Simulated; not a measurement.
# Two runs on FeCo$_{3}$

System: FeCo$_{3}$ (Pm-3m, 4 atoms in the cell).
Method of the first run: DFT r2SCAN, scalar-relativistic, plane waves, norm-conserving potentials, spin-polarised.

The structure derives from a Materials Project entry. Text and figures count atoms from 1; the logs count them from 0 in places.

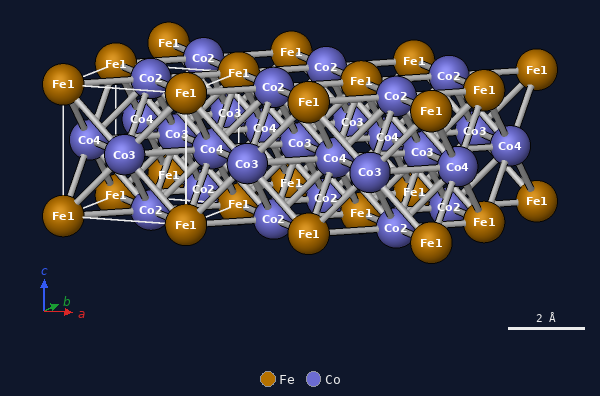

The structure as given in the input (ball-and-stick view of the cell of the calculation, repeated 3 × 2 × 1, seen slightly off an axis; atoms are numbered from 1 in the order of the input). An atom can appear more than once, as a periodic image. Near neighbours in the periodic cell (some may lie outside the picture): Fe has 12 Co at 2.50 Å; Co has 8 Co at 2.50 Å and 4 Fe at 2.50 Å.

## The input, the first run
```yaml
crystal:
  lattice:
    - [3.53570262, 0.0, 0.0]
    - [0.0, 3.53570262, 0.0]
    - [0.0, 0.0, 3.53570262]
  atoms:
    - { symbol: Fe, position: [0.0, 0.0, 0.0], spin: 3.21 }
    - { symbol: Co, position: [0.5, 0.5, 0.0], spin: 2.09 }
    - { symbol: Co, position: [0.5, 0.0, 0.5], spin: 2.09 }
    - { symbol: Co, position: [0.0, 0.5, 0.5], spin: 2.09 }
basis: {}
kpoints:
  mp_grid: { grid: [12, 12, 12] }
hamiltonian:
  xc: r2scan
  pseudopotentials: { kind: nc }
scf:
  occupations: { method: gaussian, width: 0.1 }
output:
  forces: true
  stress: true
  eigenvalues: true
  populations: true
magnetization:
  spin_polarized: true
```

Launched with:
```bash
dft run input.yaml --threads 1 --pin off --max-ram 2560MiB --backend cpu --events-out ev --progress --plain --runs-dir out
```

Hardware: 1 thread of Intel Xeon @ 2.50GHz (Skylake/Cascade Lake), 192 GiB of memory available, shared host.

## Output, shortened to warnings, some set-up lines, iterations and results (the first run)
```
Warning: hamiltonian.xc reads the kinetic-energy density τ on the library's norm-conserving files, and those of Fe, Co were made for PBE. With hamiltonian.pseudopotentials.accuracy and source left out, as here, a run under PBE reads other files of Fe, this project's own, so that a step between the two functionals holds that of the files too. To compare such runs, type …
Basis set: ecut = 1306.14654 eV, 4729 PW (Γ), exchange–correlation on 180×180×180 points (64 copies of the dense FFT grid, shifted against one another)
Symmetry: 48 space group operations
k-points: 84 of 1728
Initial density: superposition of atomic densities (chi_scale 0.1, normalization cell)
[...]
SCF iter   1: F=—  HF=-16095.826035 eV  |F-HF|=—  |Δ(HF+E_count)|=         —  Δρ=1.36e-1 (↑7.63e-2 ↓1.36e-1)  dr2=7.12e0  dr2_τ=1.82e1  dr2_m=3.40e0  M=7.849 μB ∫|m|=7.995 μB …
SCF iter   2: F=—  HF=-16095.802983 eV  |F-HF|=—  |Δ(HF+E_count)|=   2.31e-2  Δρ=9.37e-2 (↑5.48e-2 ↓9.37e-2)  dr2=2.82e0  dr2_τ=1.34e1  dr2_m=1.65e0  M=7.971 μB ∫|m|=8.256 μB …
SCF iter   3: F=—  HF=-16095.918358 eV  |F-HF|=—  |Δ(HF+E_count)|=   1.15e-1  Δρ=5.57e-2 (↑3.70e-2 ↓5.57e-2)  dr2=1.33e-1  dr2_τ=2.78e0  dr2_m=8.31e-1  M=7.863 μB ∫|m|=8.284 …
SCF iter   4: F=—  HF=-16096.348470 eV  |F-HF|=—  |Δ(HF+E_count)|=   4.30e-1  Δρ=2.11e-2 (↑1.34e-2 ↓2.11e-2)  dr2=6.07e-2  dr2_τ=1.57e-1  dr2_m=4.27e-2  M=7.855 μB ∫|m|=8.734 …
SCF iter   5: F=—  HF=-16096.379501 eV  |F-HF|=—  |Δ(HF+E_count)|=   3.10e-2  Δρ=1.63e-2 (↑1.07e-2 ↓1.63e-2)  dr2=4.48e-2  dr2_τ=3.61e-2  dr2_m=6.47e-3  M=7.904 μB ∫|m|=8.870 …
[... 7 lines ...]
SCF iter  13: F=—  HF=-16096.400939 eV  |F-HF|=—  |Δ(HF+E_count)|=   1.25e-7  Δρ=5.33e-5 (↑5.14e-5 ↓5.33e-5)  dr2=2.29e-6  dr2_τ=6.17e-7  dr2_m=6.69e-8  M=7.963 μB ∫|m|=8.976 …
SCF iter  14: F=—  HF=-16096.400940 eV  |F-HF|=—  |Δ(HF+E_count)|=   3.19e-7  Δρ=3.19e-5 (↑2.81e-5 ↓3.19e-5)  dr2=7.06e-7  dr2_τ=2.62e-7  dr2_m=3.87e-8  M=7.963 μB ∫|m|=8.977 …
SCF iter  15: F=—  HF=-16096.400940 eV  |F-HF|=—  |Δ(HF+E_count)|=   2.45e-7  Δρ=2.27e-5 (↑2.27e-5 ↓2.13e-5)  dr2=2.36e-7  dr2_τ=1.07e-7  dr2_m=4.84e-9  M=7.963 μB ∫|m|=8.976 …
SCF iter  16: F=-16096.400940 eV  HF=-16096.400940 eV  |F-HF|=2.48e-8  |Δ(HF+E_count)|=   9.58e-8  Δρ=1.24e-5 (↑1.24e-5 ↓1.19e-5)  dr2=6.01e-8  dr2_τ=1.70e-8  dr2_m=1.00e-9  …
SCF 1 converged in 16 iterations: F = -16096.400940 eV  dr2 = 6.01e-8
this state was not tested for a lower state beside it, because the mixer in use, unlike msr1, does not test its closes by its own steps (another_mixer; see scf.mixing.algorithm and scf.lower_state_search)
SCF converged after 16 iterations
Magnetization: 7.9632 μB (37.4816 up, 29.5184 down)
Absolute magnetization: 8.9764 μB (∫|ρ↑−ρ↓|)
Spin contamination: 0.2711 ħ² per cell (⟨S²⟩ above its minimum at these occupations)
Per-site moments (μB) at R_I (Å): [(2.9893926654843495, 1.0312992107801802), (1.8045024092848887, 1.0312992107801802), (1.804502409284885, 1.0312992107801802), (1.8045024092848894, 1.0312992107801802)]
Free energy (F): -16096.400940 eV
Harris-Foulkes:  -16096.400940 eV  (|F-HF|=2.48e-8)
Internal energy: -16096.385512 eV  (E = F + TS)
E sigma→0 (E₀):  -16096.393226 eV
Entropy (-TS):   -0.015428 eV (-3.857 meV/atom)
Fermi energy:    18.921093 eV
--- Per-component energies (eV) ---
  E_band       = -1044.026287
  E_kinetic    = 7138.239279
  E_local      = -12003.542341  (includes V_loc(G=0)·N_el)
  E_nonlocal   = -1731.743256
  E_hartree    = 3956.253394
  E_xc         = -2974.545414
  E_vxc        = -2529.114601  (∫ρ·V_xc dr)
  E_vtau       = 169.626790  (kinetic-family band-sum trace: ∫τ·v_τ [+ j·A + Jᵃ·Aᵃ] dr)
  E_ewald      = -10481.047173
  E_smearing   = -0.015428  (= −TS)
  E_closure    = -0.000000  (closes the sum)
  Σ components = -16096.400940   (vs F -16096.400940, Δ=0.00e0)
--- Forces (eV/Å), atoms counted from 1 ---
  atom   1  Fe    -0.00000000    -0.00000000     0.00000000
  atom   2  Co    -0.00000000    -0.00000000     0.00000000
  atom   3  Co    -0.00000000    -0.00000000    -0.00000000
  atom   4  Co     0.00000000     0.00000000     0.00000000
  max |Σ_I F_I| component: 3.01e-28 eV/Å
--- Stress (GPa, compression-positive) ---
       -3.666987       0.000000       0.000000
       -0.000000      -3.666987       0.000000
        0.000000       0.000000      -3.666987
  P = ⅓ Tr σ = -3.6670 GPa (-36.670 kbar)
--- Löwdin populations: 4 sites ---
  site symbol       q [e]    m [muB]
     0     Fe     15.6544     3.0228
     1     Co     16.7945     1.7837
     2     Co     16.7945     1.7837
     3     Co     16.7945     1.7837
  spilling = 0.014358 (of n_electrons = 67.000000)
```

The input of the second run differs as follows (lines with − go, lines with + come):
```diff
-  pseudopotentials: { kind: nc }
+  pseudopotentials: { kind: paw, source: dft }
```

Predict how the results change.

The total energies belong to different models, so their difference says nothing on which is more stable or more accurate. The net moment of the cell goes from 7.96 to 8.17 μB. The pressure goes from −3.67 to 0.41 GPa. The SCF takes 18 iterations against 16. The default cutoff goes from 1306.1 to 1060 eV with the change. The plane waves at Γ go from 4729 to 3431. On the same kind of shared host the second run took about 1.4 times as long.

## Output, shortened to warnings, some set-up lines, iterations and results (the second run)
```
Basis set: ecut = 1060 eV, 3431 PW (Γ), exchange–correlation on 160×160×160 points (64 copies of the dense FFT grid, shifted against one another)
Symmetry: 48 space group operations
k-points: 84 of 1728
Initial density: superposition of atomic densities (chi_scale 0.1, normalization cell)
[...]
SCF iter   1: F=—  HF=-19883.179511 eV  |F-HF|=—  |Δ(HF+E_count)|=         —  Δρ=4.53e-2 (↑1.89e-2 ↓4.53e-2)  dr2=9.22e-1  dr2_τ=7.32e-2  dr2_m=2.02e-1  M=8.299 μB ∫|m|=8.671 …
SCF iter   2: F=—  HF=-19883.389593 eV  |F-HF|=—  |Δ(HF+E_count)|=   2.10e-1  Δρ=2.03e-2 (↑1.05e-2 ↓2.03e-2)  dr2=1.27e-1  dr2_τ=2.47e-2  dr2_m=4.14e-2  M=8.070 μB ∫|m|=8.889 …
SCF iter   3: F=—  HF=-19883.915006 eV  |F-HF|=—  |Δ(HF+E_count)|=         —  Δρ=2.99e-2 (↑9.63e-3 ↓2.99e-2)  dr2=1.52e-1  dr2_τ=1.76e-2  dr2_m=6.94e-2  M=8.233 μB ∫|m|=9.223 …
SCF iter   4: F=—  HF=-19883.753557 eV  |F-HF|=—  |Δ(HF+E_count)|=   1.61e-1  Δρ=1.42e-2 (↑1.42e-2 ↓1.15e-2)  dr2=1.74e-1  dr2_τ=1.45e-2  dr2_m=3.21e-3  M=8.184 μB ∫|m|=9.231 …
SCF iter   5: F=—  HF=-19883.776355 eV  |F-HF|=—  |Δ(HF+E_count)|=   2.28e-2  Δρ=6.91e-3 (↑5.08e-3 ↓6.91e-3)  dr2=4.35e-2  dr2_τ=3.94e-3  dr2_m=7.44e-4  M=8.171 μB ∫|m|=9.223 …
[... 9 lines ...]
SCF iter  15: F=—  HF=-19883.799988 eV  |F-HF|=—  |Δ(HF+E_count)|=   5.06e-7  Δρ=1.27e-5 (↑8.00e-6 ↓1.27e-5)  dr2=1.49e-7  dr2_τ=8.45e-9  dr2_m=5.17e-9  M=8.168 μB ∫|m|=9.218 …
SCF iter  16: F=—  HF=-19883.799989 eV  |F-HF|=—  |Δ(HF+E_count)|=   2.14e-7  Δρ=5.73e-6 (↑4.94e-6 ↓5.73e-6)  dr2=2.57e-8  dr2_τ=3.21e-9  dr2_m=6.32e-10  M=8.168 μB …
SCF iter  17: F=—  HF=-19883.799989 eV  |F-HF|=—  |Δ(HF+E_count)|=   7.33e-8  Δρ=6.01e-6 (↑3.27e-6 ↓6.01e-6)  dr2=2.52e-8  dr2_τ=2.20e-9  dr2_m=1.40e-9  M=8.168 μB ∫|m|=9.218 …
SCF iter  18: F=-19883.799989 eV  HF=-19883.799989 eV  |F-HF|=1.78e-10  |Δ(HF+E_count)|=   5.23e-8  Δρ=1.22e-6 (↑9.09e-7 ↓1.22e-6)  dr2=1.05e-9  dr2_τ=6.17e-11  …
SCF 1 converged in 18 iterations: F = -19883.799989 eV  dr2 = 1.05e-9
this state was not tested for a lower state beside it, because the mixer in use, unlike msr1, does not test its closes by its own steps (another_mixer; see scf.mixing.algorithm and scf.lower_state_search)
SCF converged after 18 iterations
Magnetization: 8.1683 μB (37.5841 up, 29.4159 down)
Absolute magnetization: 9.2176 μB (∫|ρ↑−ρ↓|, with the PAW one-centre terms)
Spin contamination: 0.2800 ħ² per cell (⟨S²⟩ above its minimum at these occupations)
Per-site moments (μB) at R_I (Å): [(2.9213590936789453, 1.0312992107801802), (1.90122201239776, 1.0312992107801802), (1.90122201239776, 1.0312992107801802), (1.9012220123977617, 1.0312992107801802)]
Free energy (F): -19883.799989 eV
Harris-Foulkes:  -19883.799989 eV  (|F-HF|=1.78e-10)
Internal energy: -19883.788652 eV  (E = F + TS)
E sigma→0 (E₀):  -19883.794320 eV
Entropy (-TS):   -0.011337 eV (-2.834 meV/atom)
Fermi energy:    19.184876 eV
--- Per-component energies (eV) ---
  E_band       = -1018.384181
  E_kinetic    = 2675.412660
  E_local      = -12298.784929  (includes V_loc(G=0)·N_el)
  E_nonlocal   = 2273.392727
  E_hartree    = 3930.844363
  E_xc         = -641.701807
  E_vxc        = -969.657243  (∫ρ·V_xc dr)
  E_paw        = -5340.704905  (= ΣΔE_a)
  E_vpaw       = -644.085168  (= ΣTr[D̂ρ^β])
  E_aug_tail   = -0.000054  (compensation charges beyond the density's cutoff)
  E_vtau       = 83.646974  (kinetic-family band-sum trace: ∫τ·v_τ [+ j·A + Jᵃ·Aᵃ] dr)
  E_ewald      = -10481.047173
  E_core_change = -1.199535  (= ΣΔE_core)
  E_smearing   = -0.011337  (= −TS)
  E_closure    = -0.000000  (closes the sum)
  Σ components = -19883.799989   (vs F -19883.799989, Δ=0.00e0)
--- Forces (eV/Å), atoms counted from 1 ---
  atom   1  Fe    -0.00000000    -0.00000000    -0.00000000
  atom   2  Co     0.00000000    -0.00000000     0.00000000
  atom   3  Co     0.00000000    -0.00000000    -0.00000000
  atom   4  Co     0.00000000     0.00000000    -0.00000000
  max |Σ_I F_I| component: 4.29e-28 eV/Å
--- Stress (GPa, compression-positive) ---
        0.406721       0.000000       0.000000
        0.000000       0.406721       0.000000
        0.000000       0.000000       0.406721
  P = ⅓ Tr σ = 0.4067 GPa (4.067 kbar)
--- Löwdin populations: 4 sites ---
  site symbol       q [e]    m [muB]
     0     Fe     15.6871     2.9717
     1     Co     16.7749     1.8759
     2     Co     16.7749     1.8759
     3     Co     16.7749     1.8759
  spilling = 0.014748 (of n_electrons = 67.000000)
```

## The two runs side by side

| quantity | the first run | the second run |
| --- | --- | --- |
| outcome | converged | converged |
| free energy per atom (eV) | −4024.1002 | −4970.9500 |
| energy per atom, smearing taken to zero (eV) | −4024.0983 | −4970.9486 |
| gap on the mesh (eV) | 0.00 | 0.00 |
| net moment of the cell (μB) | 7.96 | 8.17 |
| absolute moment of the cell (μB) | 8.98 | 9.22 |
| pressure (GPa) | −3.67 | 0.41 |
| largest force (eV/Å) | 0.000 | 0.000 |
| SCF iterations | 16 | 18 |
| irreducible k-points | 84 | 84 |
| plane waves at Γ | 4729 | 3431 |
| wall time (shared host) | 3.6 min | 5.1 min |

For both runs: The electronic state found may not be the lowest one. Warnings: no lower state was ruled out.
